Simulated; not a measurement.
Crystal: SiO₂, the geometry relaxed with DFT, r2SCAN, plane waves, PAW.

```xyz
24
Lattice="4.1879 0.0000 0.0000 0.0000 4.5460 0.0000 0.0000 0.0000 15.4115" Properties=species:S:1:pos:R:3 pbc="T T T"
Si    2.0939    3.4095   12.4865
Si    2.0939    1.1365   10.6307
Si    0.0000    1.1365    8.6761
Si    0.0000    3.4095   14.4411
O     0.9990    0.3574    9.6960
O     3.1888    1.9156    9.6960
O     0.9990    4.1886   13.4212
O     3.1888    2.6303   13.4212
O     1.4101    2.2730   11.5586
O     2.7778    0.0000   11.5586
O     1.0470    2.5848    0.0000
O     3.1409    4.2342    0.0000
Si    0.0000    1.1365    4.7808
Si    0.0000    3.4095    2.9250
Si    2.0939    3.4095    0.9704
Si    2.0939    1.1365    6.7354
O     3.0930    2.6303    1.9903
O     1.0949    4.1886    1.9903
O     3.0930    1.9156    5.7155
O     1.0949    0.3574    5.7155
O     3.5040    0.0000    3.8529
O     0.6839    2.2730    3.8529
O     3.1409    0.3118    7.7058
O     1.0470    1.9612    7.7058
```

What does its first Brillouin zone look like, and which path through it is standard?

Answer. It has a body-centred orthorhombic lattice (oI; extended symbol oI1). The zone is a truncated octahedron in its combinatorial type: 14 faces (6 with 4 edges, 8 with 6 edges), 36 edges, 24 vertices. Path: Γ–X–F₂ | Σ₀–Γ–Y₀ | U₀–X | Γ–R–W–S–Γ–T–W.

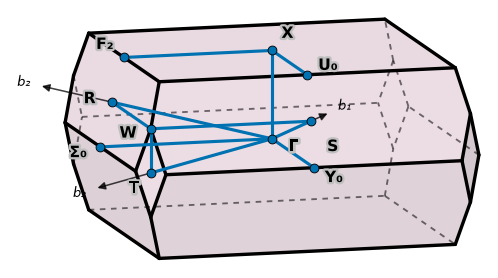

Labels and path follow the convention of Hinuma et al. (2017), as computed by seekpath; the arrows show the directions of the reciprocal primitive vectors b₁, b₂, b₃, in which coordinates are given; lengths include the factor 2π.

```json
{"point": "Γ", "k₁": "0", "k₂": "0", "k₃": "0", "length of k (1/Å)": "0.000"}
{"point": "X", "k₁": "1/2", "k₂": "1/2", "k₃": "−1/2", "length of k (1/Å)": "0.408"}
{"point": "S", "k₁": "1/2", "k₂": "0", "k₃": "0", "length of k (1/Å)": "0.721"}
{"point": "R", "k₁": "0", "k₂": "1/2", "k₃": "0", "length of k (1/Å)": "0.777"}
{"point": "T", "k₁": "0", "k₂": "0", "k₃": "1/2", "length of k (1/Å)": "1.020"}
{"point": "W", "k₁": "1/4", "k₂": "1/4", "k₃": "1/4", "length of k (1/Å)": "1.040"}
{"point": "Σ₀", "k₁": "−0.268", "k₂": "0.268", "k₃": "0.268", "length of k (1/Å)": "0.806"}
{"point": "F₂", "k₁": "0.268", "k₂": "0.732", "k₃": "−0.268", "length of k (1/Å)": "0.806"}
{"point": "Y₀", "k₁": "0.272", "k₂": "−0.272", "k₃": "0.272", "length of k (1/Å)": "0.751"}
{"point": "U₀", "k₁": "0.728", "k₂": "0.272", "k₃": "−0.272", "length of k (1/Å)": "0.751"}
```

Run time: the r2SCAN relaxation behind this (12 atoms in its input) took 2.4 min of wall time on one NVIDIA H100 GPU, with 2 threads of AMD EPYC 7R13 (Zen 3). The host was shared, so the time is rough. The program was a development build.
